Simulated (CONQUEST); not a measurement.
# AgI: 7 runs along one coordinate

System: AgI (8 atoms in the cell).
Method: Kohn-Sham DFT of a periodic cell, PBEsol, PseudoDojo NC PBEsol, no spin polarisation (CONQUEST 1.3).

The 7 runs differ only in the geometry, by an even scaling of the cell at fixed fractional positions. The structure derives from an entry of the Crystallography Open Database.

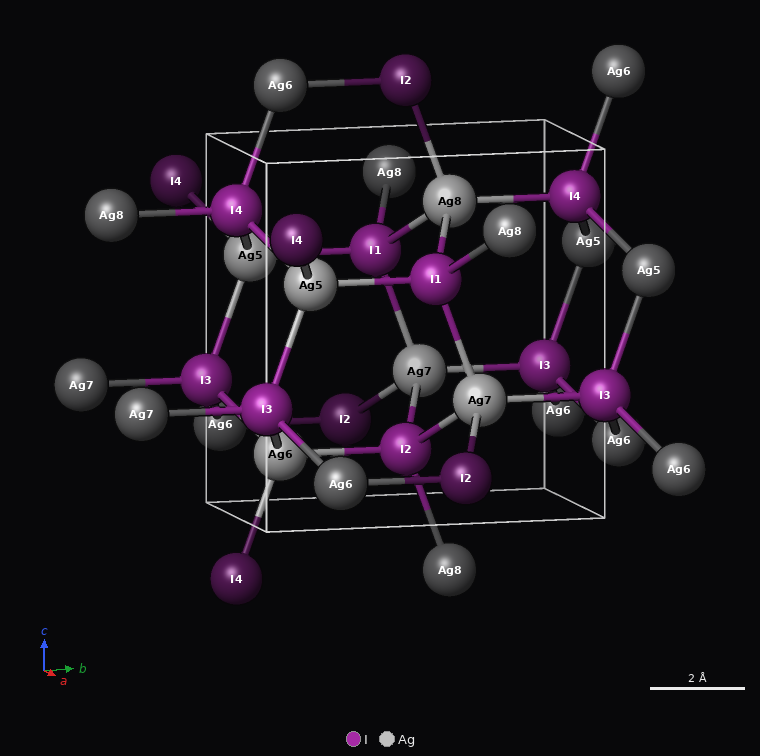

Figure 1. The structure of run 4 (ball-and-stick view of the cell of the calculation, seen slightly off an axis; neighbours outside the cell are drawn fainter; atoms are numbered from 1 in the order of the input). An atom can appear more than once, as a periodic image.

### Input of run 4
```
IO.Title AgI
IO.Coordinates coords.dat
IO.FractionalAtomicCoords T
IO.Iprint 2
IO.Iprint_init 1
General.NumberOfSpecies 2
General.PseudopotentialType hamann
AtomMove.TypeOfRun static
AtomMove.FullStress T
Grid.PointsAlongX 48
Grid.PointsAlongY 72
Grid.PointsAlongZ 80
DM.SolutionMethod diagon
Diag.MPMesh T
Diag.GammaCentred T
Diag.MPMeshX 6
Diag.MPMeshY 4
Diag.MPMeshZ 4
Diag.kT 0.00183747
minE.SCTolerance 1e-6
SC.MaxIters 100
IO.AtomChargeOutput T
%block ChemicalSpeciesLabel
1 126.900 I
2 107.870 Ag
%endblock
```

Command:
```bash
OMP_NUM_THREADS=1 Conquest
```

Lattice vectors (Å) and fractional positions of run 4:
```
   4.590000    0.000000    0.000000
   0.000000    7.520000    0.000000
   0.000000    0.000000    7.950113
I   0.000000  0.500000  0.666667
I   0.500000  0.500000  0.166667
I   0.000000  0.000000  0.333333
I   0.500000  0.000000  0.833333
Ag  0.000000  0.130000  0.666667
Ag  0.500000  0.130000  0.166667
Ag  0.000000  0.630000  0.333333
Ag  0.500000  0.630000  0.833333
```

Run 3 has the same physical settings and fractional positions; its lattice vectors (Å) are:
```
   4.559194    0.000000    0.000000
   0.000000    7.469529    0.000000
   0.000000    0.000000    7.896755
```

### Results, with one run withheld

```csv
run,volume per atom (Å³),"free energy per atom, from the lowest run given (meV)",pressure (GPa),gap on the mesh (eV)
1,32.243,18.33,2.65,1.52
2,32.929,8.77,1.78,1.51
3,33.616,?,?,?
4,34.302,0.00,0.25,1.50
5,34.988,0.17,−0.34,1.49
6,35.674,2.65,−0.86,1.48
7,36.360,7.21,−1.31,1.48
```

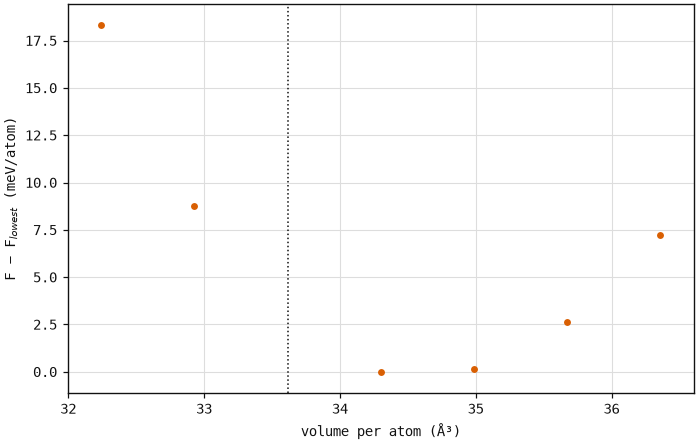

Figure 2. Free energy per atom of the runs given; the dotted line marks run 3.

Fit the runs given and predict run 3.

A cubic polynomial in V^(−2/3) (the Birch–Murnaghan form), fitted to the 6 runs given, misses them by at most 0.07 meV per atom. With x = V^(−2/3) − 0.09461 Å⁻², it reads F = −0.035255 + 805.49 x + 8.5705e+05 x² + 9.3457e+06 x³ (meV per atom). At run 3 it gives 2.79 meV per atom, and the run itself gives 2.73. The slope of the fit gives a pressure −dF/dV of 0.99 GPa there, and the run prints 0.98 GPa. The fit has its minimum at 34.623 Å³ per atom, where V d²F/dV² gives 30.8 GPa. Cell shape and fractional positions are held, so this is the stiffness under even scaling; the relaxed bulk modulus wasn't computed. The gap on the mesh goes, without turning, from 1.52 eV in run 1 to 1.48 eV in run 7; run 3 has 1.50 eV. These are gaps of this functional on this mesh, which can miss the band edges; they aren't the measured gap.

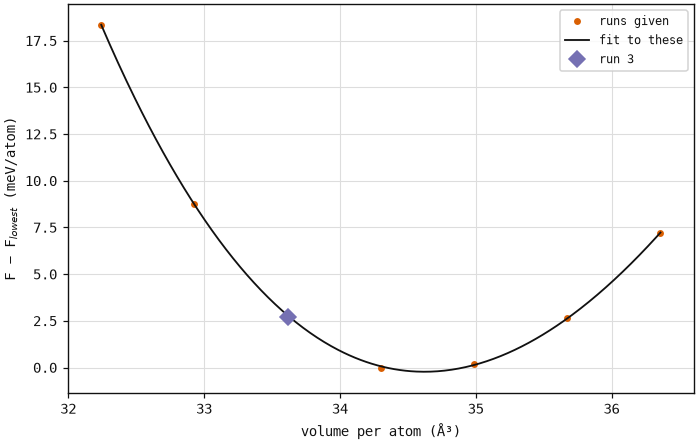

Figure 3. The fit and the withheld run.

### Some lines of the output (run 3)
```
[...]
      Using Fermi-Dirac smearing
          DFT Total Energy                 :      -671.348180502490209 Ha
          DFT Total Energy                 :      -671.375266467993697 Ha
          DFT Total Energy                 :      -671.377947154936805 Ha
          DFT Total Energy                 :      -671.377954870256758 Ha
          DFT Total Energy                 :      -671.377956311880894 Ha
          DFT Total Energy                 :      -671.377956307826139 Ha
      |* DFT total energy        =      -671.377956307826139 Ha
    force: Average pressure:      0.98134470 GPa
```

Notes: With a small basis of atomic orbitals these values can differ much from converged plane-wave results.

Time and hardware: 7 timed runs behind this (PBEsol equation of state) took 39 to 46 s of wall time each (median 40 s), on one thread of Intel Xeon 6975P-C (Granite Rapids). The hosts were shared, so the times are rough.
